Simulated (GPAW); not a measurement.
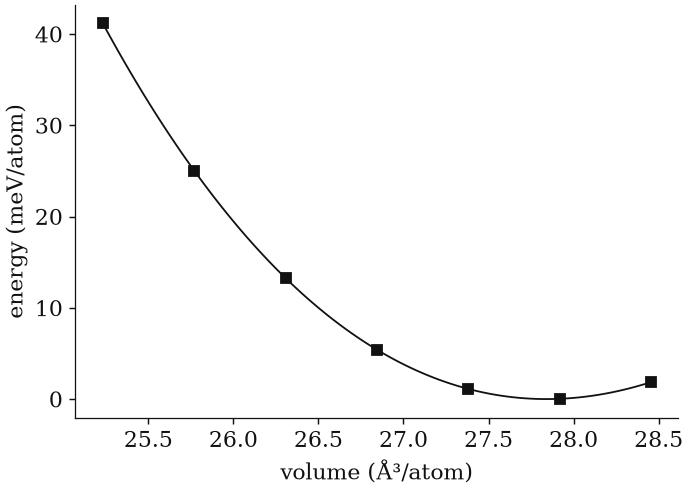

The figure shows the energy against volume for Sr₃SnO, space group Pm-3m (No. 221).

Cell as given: a = 5.120 Å, b = 5.120 Å, c = 5.120 Å, α = 90.00°, β = 90.00°, γ = 90.00°; 5 atoms.

Calculation (GPAW 26.7.0): PAW DFT in plane waves, on a grid or in atomic orbitals, no spin polarisation; energies at scaled volumes of the given cell, shape and fractions fixed, counted from the fit's minimum, third-order Birch-Murnaghan fit. Level: optPBE-vdW.

k mesh 4×4×4; occupations Fermi–Dirac; smearing width 0.05 eV; potentials GPAW PAW data sets (gpaw data 1.2.1); wave cutoff 800 eV; program settings basis pw.

The numbers behind the figure:

```tsv
volume (Å³/atom)	energy (meV/atom)
25.23	41.18
25.77	25.05
26.31	13.28
26.84	5.41
27.38	1.12
27.92	0.03
28.45	1.85
```

The optPBE-vdW equation of state behind this (5 atoms in its input) took 7.4 min of wall time on one thread of Arm Neoverse V1. The host was shared with other jobs, which can slow a run.
